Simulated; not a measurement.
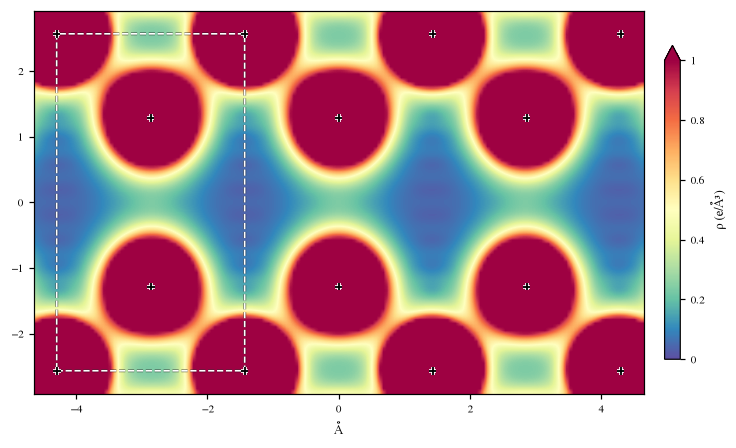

The valence electron density on a plane through atoms (crosses mark nuclei in the plane).

These are results of an electronic-structure code, DFT PBE, scalar-relativistic, plane waves, PAW, not measurements.

Candidates:
A. MnH$_{2}$O$_{2}$, a = 3.32 Å, b = 3.32 Å, c = 4.63 Å, α = 90.00°, β = 90.09°, γ = 120.02°. Space group Cm; a cell that goes back to a database of computed crystals (as listed there, or changed since), not necessarily the ambient phase; computed pressure about 4 GPa in this cell; spin-polarised.
B. ZnO, a = 3.28 Å, b = 3.28 Å, c = 5.29 Å, α = 90.00°, β = 90.00°, γ = 120.00°. Space group P6₃mc; a cell that goes back to a database of computed crystals (as listed there, or changed since), not necessarily the ambient phase.
C. CuO, a = 2.86 Å, b = 2.86 Å, c = 5.13 Å, α = 90.01°, β = 90.01°, γ = 89.90°. Space group Cccm; changed on purpose from its base cell (volume × 0.94, shape and atoms relaxed); computed pressure about 10 GPa in this cell; computed without spin polarisation.

Which system is this?

Candidate C: CuO on the (010) plane of the standardised cell, which holds Cu and O. Cu–O (1.92 Å): ρ is about 0.69 e/Å³ halfway.

Wall times: PBE cell relaxation (4 atoms), 13 s on 4 threads of Arm Neoverse V1; PBE fixed-volume relaxation (4 atoms), 56 s on one thread of Intel Xeon 6975P-C (Granite Rapids); PBE single point (5 atoms), 1.7 min on one thread of Arm Neoverse V1. Each time covers all that its run computed. The hosts were shared, so the times are rough. The program was a development build.
